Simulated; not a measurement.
## Band-structure calculation, with input and output: MgSe (part 2 of 2)

The same run, continued: MgSe (Cmc2₁, 4 atoms in the cell); DFT, HSE06, plane waves, PAW, no spin polarisation; cutoff 420 eV, 6×6×4 k-mesh, fixed occupations. The structure derives from a Materials Project entry. The geometry comes from this level: r2SCAN (a point of a series of strains). It belongs to a series of runs on one base structure; here: uniaxial_y strain -1.8%.

## File bands.tsv
```
# k_distance	band_0	band_1	band_2	band_3	band_4	band_5	band_6	band_7	band_8	band_9	band_10	band_11	band_12	band_13	band_14	band_15	band_16	band_17	band_18	band_19	band_20	band_21	band_22	band_23	band_24	band_25	band_26	band_27	band_28	band_29	band_30
# fermi_ev = 3.733901
# lock_threshold_ev = 1e-6
# [0, 0, 0] at k_distance = 0.000000
# [0.5, 0, 0] at k_distance = 0.863082
# [0.3333333333, 0.3333333333, 0] at k_distance = 1.365980
# [0, 0, 0.5] at k_distance = 2.472452
# [0.5, 0, 0.5] at k_distance = 3.335534
# [0.3333333333, 0.3333333333, 0.5] at k_distance = 3.838432
# levels_relative_to = fermi_ev
# free_energy_ev = -14794.788497
# largest_residual_norms_ev = 4.664e-5 5.129e-5 5.617e-5 6.816e-5 8.902e-5 8.785e-5 7.354e-5 9.221e-5 8.687e-5 1.098e-4 9.175e-5 9.720e-5 1.168e-4 1.380e-4 9.936e-5 1.432e-4 1.305e-4 1.349e-4 2.050e-4 2.086e-4 7.365e-4 6.284e-4 6.015e-4 6.185e-4 5.688e-4 7.568e-4 7.191e-4 9.507e-4 9.163e-4 1.005e-3 1.257e-3
0.000000	-79.300784	-79.300709	-49.124237	-49.123972	-49.122961	-49.122835	-49.121637	-49.121589	-49.118934	-49.118933	-49.117313	-49.117288	-44.196813	-44.195592	-44.193974	-44.193208	-44.192626	-44.192104	-12.795069	-12.118279	-3.595668	-0.571676	-0.454135	-0.073341	-0.020984	0.000000	3.734234	5.041307	7.873482	8.094564	8.458568
0.863082	-79.300717	-79.300689	-49.124059	-49.124039	-49.122691	-49.122670	-49.121534	-49.121476	-49.118872	-49.118872	-49.117283	-49.117272	-44.196637	-44.196473	-44.194916	-44.193880	-44.193735	-44.193385	-12.141663	-11.918046	-3.339134	-2.788439	-2.110104	-1.258598	-1.053972	-0.424968	5.207762	5.706348	6.238432	8.045798	9.098866
1.365980	-79.300698	-79.300695	-49.124089	-49.123983	-49.122744	-49.122675	-49.121480	-49.121413	-49.118860	-49.118855	-49.117273	-49.117272	-44.197057	-44.196505	-44.194625	-44.194274	-44.193852	-44.193372	-11.966026	-11.963448	-2.654299	-2.608613	-2.588012	-1.505924	-1.502659	-1.492429	5.251416	7.871762	8.136898	8.177421	8.430651
2.472452	-79.300747	-79.300747	-49.124100	-49.124100	-49.122901	-49.122901	-49.121617	-49.121617	-49.118936	-49.118936	-49.117299	-49.117299	-44.195963	-44.195963	-44.193822	-44.193822	-44.192366	-44.192366	-12.481267	-12.481267	-2.174810	-2.174810	-0.333013	-0.333013	-0.235088	-0.235088	5.306029	5.306029	8.095151	8.095151	8.118415
3.335534	-79.300703	-79.300703	-49.124051	-49.124051	-49.122679	-49.122679	-49.121508	-49.121508	-49.118872	-49.118872	-49.117281	-49.117281	-44.196643	-44.196643	-44.194438	-44.194438	-44.193425	-44.193425	-12.028082	-12.028082	-3.457027	-3.457027	-0.937071	-0.937071	-0.875870	-0.875870	5.011505	5.011505	6.659098	6.659098	9.839018
3.838432	-79.300696	-79.300696	-49.124037	-49.124037	-49.122708	-49.122708	-49.121448	-49.121448	-49.118858	-49.118858	-49.117273	-49.117273	-44.196896	-44.196896	-44.194442	-44.194442	-44.193498	-44.193498	-11.959980	-11.959980	-3.110834	-3.110834	-2.155711	-2.155711	-0.630741	-0.630741	6.068173	6.068173	6.966259	6.966259	9.189996
```

## File v_z.tsv
```
# z_ang	v_es[eV]	v_tot[eV]
# format = dft-planar-average/11
# xc	hse06
# density_cutoff_ev	1680
# datasets	Mg=:simpson_from_first_knot:soft:fock:shift=0	Se=:simpson_from_first_knot:soft:fock:shift=0
# lattice	4.222688743	0.000000000	0.000000000
# lattice	-2.111344371	3.590399129	0.000000000
# lattice	0.000000000	0.000000000	6.812544067
# sites	4
# site	12	2.111344371	1.195738180	3.399789017
# site	12	0.000000000	2.394660949	6.806061051
# site	34	2.111344371	1.216962730	5.967459074
# site	34	0.000000000	2.373436399	2.561187041
0.000000	-1.557529e0	-9.329254e0
0.141928	-2.053766e-1	-7.516213e0
0.283856	1.478270e0	-5.287491e0
0.425784	3.300265e0	-2.874887e0
0.567712	4.969280e0	-6.426115e-1
0.709640	6.246930e0	1.051685e0
0.851568	7.143074e0	2.073664e0
0.993496	7.801237e0	2.779512e0
1.135424	8.280283e0	3.192233e0
1.277352	8.540446e0	3.244768e0
1.419280	8.538382e0	3.016986e0
1.561208	8.165505e0	2.333020e0
1.703136	7.270045e0	1.053600e0
1.845064	6.093729e0	-5.617599e-1
1.986992	5.074855e0	-2.016236e0
2.128920	4.322962e0	-3.209455e0
2.270848	3.709859e0	-4.208296e0
2.412776	3.118118e0	-5.099580e0
2.554704	2.493723e0	-5.933143e0
2.696632	1.715967e0	-6.826251e0
2.838560	6.420978e-1	-7.950304e0
2.980488	-6.619531e-1	-9.204539e0
3.122416	-1.791586e0	-1.016835e1
3.264344	-2.181430e0	-1.030986e1
3.406272	-1.557529e0	-9.329254e0
3.548200	-2.053766e-1	-7.516213e0
3.690128	1.478270e0	-5.287491e0
3.832056	3.300265e0	-2.874887e0
3.973984	4.969280e0	-6.426115e-1
4.115912	6.246930e0	1.051685e0
4.257840	7.143074e0	2.073664e0
4.399768	7.801237e0	2.779512e0
4.541696	8.280283e0	3.192233e0
4.683624	8.540446e0	3.244768e0
4.825552	8.538382e0	3.016986e0
4.967480	8.165505e0	2.333020e0
5.109408	7.270045e0	1.053600e0
5.251336	6.093729e0	-5.617599e-1
5.393264	5.074855e0	-2.016236e0
5.535192	4.322962e0	-3.209455e0
5.677120	3.709859e0	-4.208296e0
5.819048	3.118118e0	-5.099580e0
5.960976	2.493723e0	-5.933143e0
6.102904	1.715967e0	-6.826251e0
6.244832	6.420978e-1	-7.950304e0
6.386760	-6.619531e-1	-9.204539e0
6.528688	-1.791586e0	-1.016835e1
6.670616	-2.181430e0	-1.030986e1
```

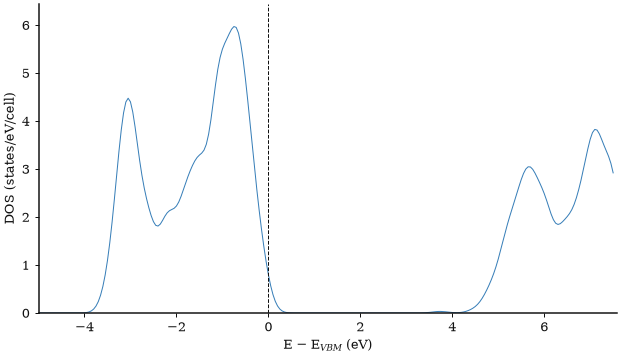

*Density of states (the curve is built from the levels of the k mesh with Gaussians 0.4 eV wide, which also blur the band edges), with energies from the valence-band top.*

There is a gap of 3.73 eV on the k-point mesh. Small ripples come from the finite k-point mesh.

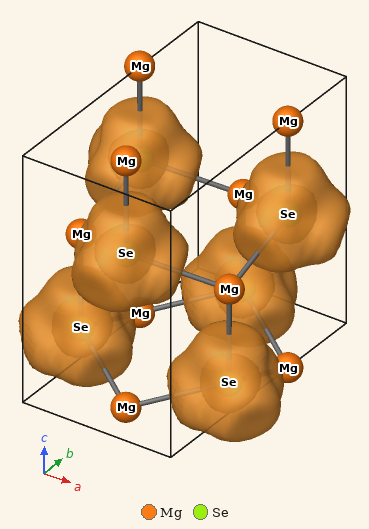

*Isosurface of the ELF at 0.75 (orange), seen at an oblique angle. Only the valence region is drawn (cores and ρ < 0.01 e/Å³ removed). Sticks mark near contacts. The outline is the cell set on symmetry axes.*

Values along some short contacts: Mg–Se (2.55 Å): the ELF is about 0.85 at the midpoint. In a PAW calculation such maps are meaningful between the atoms, not at the nuclei.

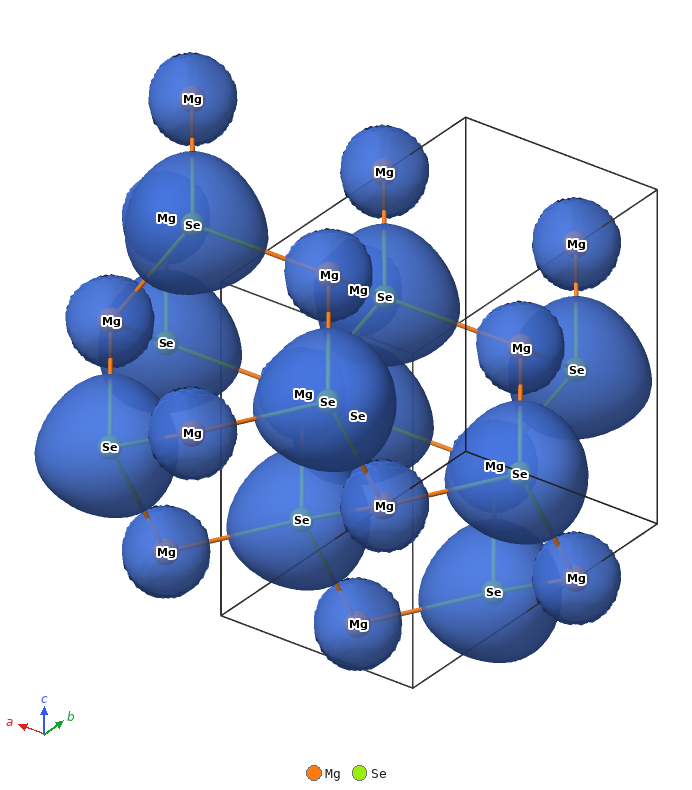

*Isosurface of the valence electron density at 0.3 e/Å³ (blue), seen at an oblique angle. Sticks mark near contacts. The outline is the cell set on symmetry axes.*

At this value the density breaks into separate islands; it holds about 85 % of the electrons treated as valence (semicore included). It is pinched off along the Mg–Se (2.55 Å) contacts. On the grid the lowest density along these lines, outside the cores, is 0.23 e/Å³ (Mg–Se, 2.55 Å).

The run was set up as follows.

## Input file
```yaml
crystal:
  lattice:
    - [4.2226887428, 0.0, 0.0]
    - [-2.1113443714, 3.5903991293, 0.0]
    - [0.0, 0.0, 6.8125440665]
  atoms:
    - { symbol: Mg, position: [0.6665188377, 0.3330376755, 0.4990483708] }
    - { symbol: Mg, position: [0.3334811623, 0.6669623245, 0.9990483708] }
    - { symbol: Se, position: [0.6694745746, 0.3389491492, 0.8759516292] }
    - { symbol: Se, position: [0.3305254254, 0.6610508508, 0.3759516292] }
kpoints:
  mp_grid: { grid: [6, 6, 4] }
  band_path:
    path:
      - [0.0, 0.0, 0.0]
      - [0.5, 0.0, 0.0]
      - [0.3333333333, 0.3333333333, 0.0]
      - [0.0, 0.0, 0.5]
      - [0.5, 0.0, 0.5]
      - [0.3333333333, 0.3333333333, 0.5]
    npoints: 1
hamiltonian:
  xc: hse06
scf:
  occupations: { method: fixed }
  n_extra_bands: 5
output:
  forces: true
  stress: true
  eigenvalues: true
  write_density: true
  write_potential: true
  elf: true
  volumetric_format: npy
```

Launch command:
```bash
dft run input.yaml --threads 4 --pin off --max-ram 4608MiB --backend cpu --events-out ev --progress --plain --runs-dir out
```

## Results in brief

- outcome: converged
- space group (tolerance 0.01 Å): Cmc2₁ (36)
- electrons treated: 52
- free energy: −14794.7885 eV
- Fermi energy: 3.734 eV
- gap on the k-point mesh: 3.73 eV
- pressure: 1.09 GPa
- largest force (length of the vector): 0.002 eV/Å
- hardware: 4 threads of Intel Xeon (Granite Rapids), 32 GiB of memory available, shared host
- wall time: 63 s (CPU time 3.8 min)
- peak memory: 3.3 GiB

## Notes

Warnings of the run: the exchange loop's threshold is looser than advised for the stress; the SCF threshold is looser than advised for the printed stress.
